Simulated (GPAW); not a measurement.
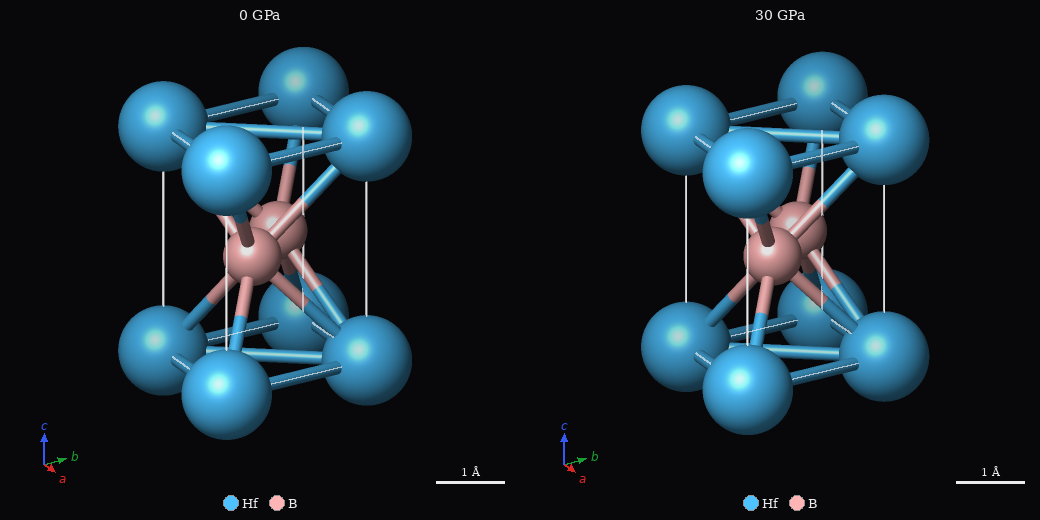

HfB₂, AlB₂ type, space group P6/mmm (No. 191), relaxed (cell and atoms) under a series of hydrostatic pressures; the conventional cell is drawn at the lowest and the highest, to one scale (sticks follow a distance rule). The start was a structure as deposited in the Crystallography Open Database.

Alike in all runs: GPAW 26.7.0; functional LDA; potentials the program's PAW data sets (release 1.2.1) made for this functional; cutoff 800 eV; k mesh 7 × 7 × 6 on the run's cell of 3 atoms; occupations fermi-dirac, width 0.05 eV; no spin polarisation; no spin-orbit coupling.

| pressure (GPa) | volume (Å³/atom) | a (Å) | c (Å) |
| --- | --- | --- | --- |
| -0.1 | 9.541 | 3.105 | 3.427 |
| 1.9 | 9.474 | 3.099 | 3.418 |
| 4.9 | 9.376 | 3.089 | 3.405 |
| 9.8 | 9.228 | 3.073 | 3.385 |
| 20.0 | ? | ? | ? |
| 30.1 | 8.710 | 3.018 | 3.312 |

Fit a third-order Birch-Murnaghan equation to the rows given and use it to fill in the volume that is left out.

Answer. The fit gives V0 = 9.54 Å³/atom, B0 = 278 GPa and B0′ = 3.9, which puts the volume at 20.0 GPa at 8.95 Å³/atom. The run gave volume 8.950 Å³/atom; a 3.044 Å; c 3.345 Å.

Which axis yields most up to 30 GPa?

Answer. The c axis: a −2.8 %, c −3.3 %, against −8.7 % in volume.

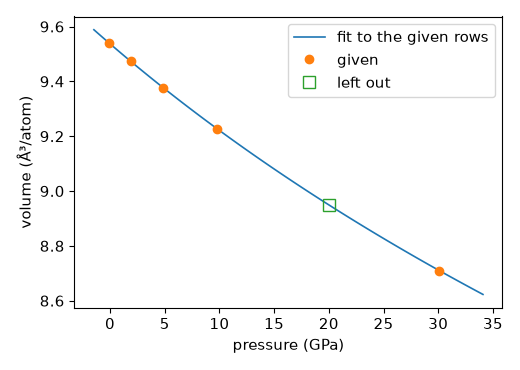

Volume against pressure, with the fit. The structure was kept in its own symmetry, so a change to another phase within this range wouldn't be seen.

Caveat: later steps reuse the first step's grids; spin-orbit coupling is left out, which matters for Hf, if less for volumes and forces than for levels.

Time and hardware: 6 timed runs behind this (LDA cell relaxation; inputs of 3 atoms) took 39 to 62 s of wall time each (median 49 s), on one thread of Intel Xeon 6975P-C (Granite Rapids). The hosts were shared with other jobs.
